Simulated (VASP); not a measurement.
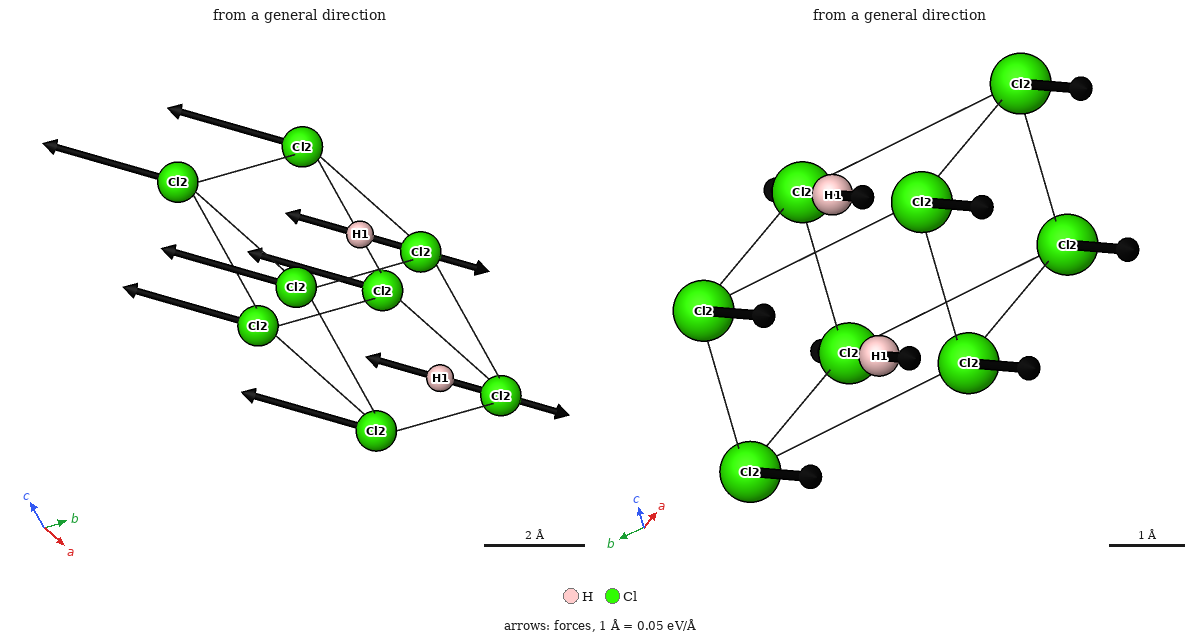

Spheres-only representation of a periodic structure, projected from two general directions. The parallelepiped is the simulation cell. The arrows are the computed forces on the atoms.

System: HCl. Computational set-up: VASP, DFT, r2SCAN, plane waves, PAW, a cutoff energy of 520 eV, a 10×10×10 mesh of k-points, Gaussian smearing of 0.01 eV.

Would an optimiser stop at this geometry?

No. The atoms still feel forces of up to about 0.12 eV/Å, above a usual threshold of 0.01 to 0.03 eV/Å.

Which atom is pushed hardest?

H1 and Cl2, about 0.12 eV/Å.

Source of the structure: a structure listed in the Materials Project. Earlier steps of the study may have refined or changed the cell and positions. A calculation with VASP used it as input.

Cost: the r2SCAN single point behind this (2 atoms in its input) needed 3.5 min on one MPI rank of Intel Xeon Platinum 8488C. The command was `mpirun -np 1 vasp_std`. The host was shared with other jobs.
